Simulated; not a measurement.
**BN: 6 runs along one coordinate**

System: BN (P6₃mc, 4 atoms in the cell).
Method: DFT PBEsol, scalar-relativistic, plane waves, PAW, no spin polarisation.

The 6 runs differ only in the geometry, by a shift of atoms along one path in a fixed cell. The shift s is measured from run 4: N3 moves along the Cartesian direction (0.00, 0.00, 1.00), and N4 with it in fixed proportion. The structure derives from a Materials Project entry.

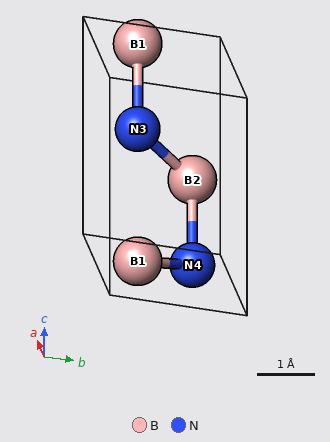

Figure 1. The structure of run 4 (ball-and-stick view of the cell of the calculation, seen at an oblique angle; atoms are numbered from 1 in the order of the input).

**Input of run 4**
```yaml
crystal:
  lattice:
    - [2.5539396017, 0.0, 0.0]
    - [-1.2769698009, 2.2117765748, 0.0]
    - [0.0, 0.0, 4.226855]
  atoms:
    - { symbol: B, position: [0.6666666667, 0.3333333333, 0.999724] }
    - { symbol: B, position: [0.3333333333, 0.6666666667, 0.499724] }
    - { symbol: "N", position: [0.6666666667, 0.3333333333, 0.6075323111] }
    - { symbol: "N", position: [0.3333333333, 0.6666666667, 0.1075323111] }
basis:
  ecutwfc: 420
kpoints:
  mp_grid: { grid: [12, 12, 6] }
hamiltonian:
  xc: pbesol
scf:
  occupations: { method: gaussian, width: 0.05 }
output:
  forces: true
  stress: true
  eigenvalues: true
```

Command:
```bash
dft run input.yaml --threads 1 --pin off --max-ram 2560MiB --backend cpu --events-out ev --progress --plain --runs-dir out
```

Lattice vectors (Å) and fractional positions of run 4:
```
   2.553940    0.000000    0.000000
  -1.276970    2.211777    0.000000
   0.000000    0.000000    4.226855
B   0.666667  0.333333  0.999724
B   0.333333  0.666667  0.499724
N   0.666667  0.333333  0.607532
N   0.333333  0.666667  0.107532
```

Run 2 differs from it as follows:
```diff
-    - { symbol: "N", position: [0.6666666667, 0.3333333333, 0.6075323111] }
-    - { symbol: "N", position: [0.3333333333, 0.6666666667, 0.1075323111] }
+    - { symbol: "N", position: [0.6666666667, 0.3333333333, 0.5720449334] }
+    - { symbol: "N", position: [0.3333333333, 0.6666666667, 0.0720449334] }
```

**Results, with one run withheld**

| run | shift s of N3 (Å) | free energy per atom, from the lowest run given (meV) | pressure (GPa) | gap on the mesh (eV) | force along the path (eV/Å) |
| --- | --- | --- | --- | --- | --- |
| 1 | −0.2250 | 256.65 | 11.23 | 3.79 | 4.855 |
| 2 | −0.1500 | ? | ? | ? | ? |
| 3 | −0.0750 | 70.12 | 0.49 | 5.00 | 4.492 |
| 4 | 0.0000 | 0.00 | −3.74 | 5.34 | 2.802 |
| 5 | 0.1500 | 8.19 | −4.91 | 3.81 | −4.010 |
| 6 | 0.2250 | 129.90 | 0.50 | 2.68 | −9.174 |

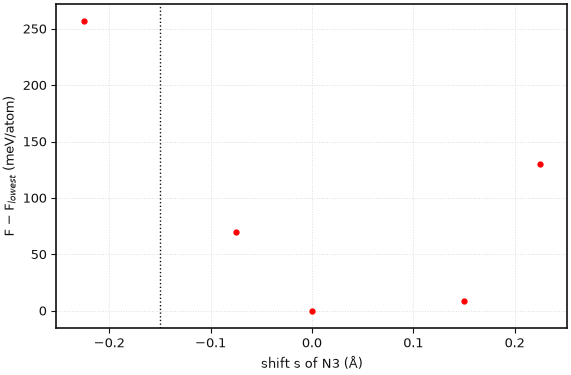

Figure 2. Free energy per atom of the runs given; the dotted line marks run 2.

Estimate the energy of run 2 from the others.

A cubic polynomial in the coordinate, fitted to the 5 runs given, misses them by at most 0.32 meV per atom. With x = s − 0.0150, it reads F = −9.9663 − 582.09 x + 4196.8 x² + 8308.4 x³ (meV per atom). At run 2 it gives 163.01 meV per atom, and the run itself gives 161.82. The slope of the fit gives a force −dF/ds of 5.154 eV/Å along the path (summed over the atoms that move), and the printed forces give 5.125 eV/Å. The fit has its minimum at s = 0.0740 Å. So low a polynomial doesn't follow these energies more closely. The gap on the mesh lies between 2.68 eV (run 6) and 5.34 eV (run 4); run 2 has 4.31 eV. These are gaps of this functional on this mesh, which can miss the band edges; they aren't the measured gap.

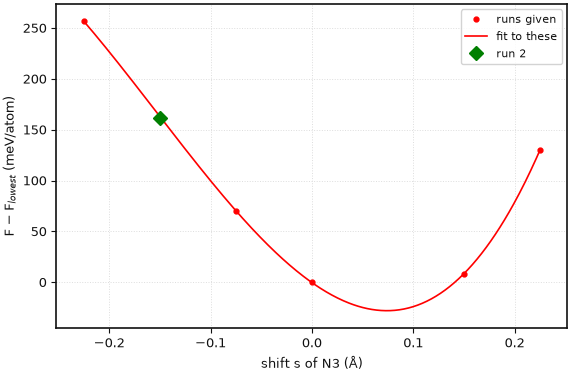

Figure 3. The fit and the withheld run.

**Output, shortened to warnings, some set-up lines, iterations and results (run 2)**
```
Basis set: ecut = 420 eV, 465 PW (Γ), exchange–correlation on 36×36×60 points (8 copies of the dense FFT grid, shifted against one another)
Symmetry: 12 space group operations
k-points: 76 of 864 (time reversal used)
Initial density: superposition of atomic densities (neutral atoms: chi_scale 0, normalization atom), corrected by the library's trained network
[...]
SCF iter   1: F=—  HF=-1066.843755 eV  |F-HF|=—  |Δ(HF+E_count)|=         —  Δρ=9.03e-3  dr2=1.37e-2  ethr=1.77e-3  ⟨swp⟩=5.5  Hψ=5009  notcnv=0
SCF iter   2: F=—  HF=-1066.839777 eV  |F-HF|=—  |Δ(HF+E_count)|=   3.98e-3  Δρ=2.36e-3  dr2=7.29e-4  ethr=8.57e-5  ⟨swp⟩=2.8  Hψ=2050  notcnv=0
SCF iter   3: F=—  HF=-1066.839685 eV  |F-HF|=—  |Δ(HF+E_count)|=   9.18e-5  Δρ=6.36e-4  dr2=3.58e-5  ethr=4.55e-6  ⟨swp⟩=2.1  Hψ=1522  notcnv=0
SCF iter   4: F=—  HF=-1066.839705 eV  |F-HF|=—  |Δ(HF+E_count)|=   2.00e-5  Δρ=5.62e-5  dr2=2.00e-7  ethr=2.24e-7  ⟨swp⟩=2.0  Hψ=1438  notcnv=0
SCF iter   5: F=-1066.839705 eV  HF=-1066.839705 eV  |F-HF|=4.37e-11  |Δ(HF+E_count)|=   1.97e-7  Δρ=3.40e-6  dr2=1.31e-9  ethr=1.25e-9  ⟨swp⟩=2.4  Hψ=1521  notcnv=0
SCF iter   6: F=-1066.839705 eV  HF=-1066.839705 eV  |F-HF|=1.59e-11  |Δ(HF+E_count)|=  2.87e-10  Δρ=5.21e-7  dr2=2.06e-11  ethr=8.17e-12  ⟨swp⟩=1.9  Hψ=2734  notcnv=0
SCF 1 converged in 6 iterations: F = -1066.839705 eV  dr2 = 2.06e-11
SCF converged after 6 iterations
Free energy (F): -1066.839705 eV
Harris-Foulkes:  -1066.839705 eV  (|F-HF|=1.59e-11)
Internal energy: -1066.839705 eV  (E = F + TS)
E sigma→0 (E₀):  -1066.839705 eV
Fermi energy:    14.464099 eV
--- Per-component energies (eV) ---
  E_band       = 49.157293
  E_kinetic    = 370.516383
  E_local      = -360.584911  (includes V_loc(G=0)·N_el)
  E_nonlocal   = 114.361300
  E_hartree    = 100.816323
  E_xc         = -185.331774
  E_vxc        = -231.351281  (∫ρ·V_xc dr)
  E_paw        = -397.352538  (= ΣΔE_a)
  E_vpaw       = -45.417031  (= ΣTr[D̂ρ^β])
  E_aug_tail   = 0.000198  (compensation charges beyond the density's cutoff)
  E_ewald      = -709.350305
  E_core_change = 0.085620  (= ΣΔE_core)
  E_smearing   = -0.000000  (= −TS)
  E_closure    = -0.000000  (closes the sum)
  Σ components = -1066.839705   (vs F -1066.839705, Δ=0.00e0)
--- Forces (eV/Å), atoms counted from 1 ---
  atom   1  B      0.00000000     0.00000000    -2.56228130
  atom   2  B     -0.00000000    -0.00000000    -2.56228130
  atom   3  N     -0.00000000    -0.00000000     2.56227988
  atom   4  N      0.00000000     0.00000000     2.56227988
  max |Σ_I F_I| component: 2.84e-6 eV/Å
--- Stress (GPa, compression-positive) ---
       -0.939123      -0.000000       0.000000
       -0.000000      -0.939123      -0.000000
        0.000000       0.000000      19.235636
  P = ⅓ Tr σ = 5.7858 GPa (57.858 kbar)
```

Run times: 6 timed runs behind this (PBEsol single point; inputs of 4 atoms) took 3.8 to 5 s of wall time each (median 4.1 s), on one thread of Intel Xeon at 2.5 GHz (Skylake/Cascade Lake). The hosts were shared with other jobs. The program was a development build.
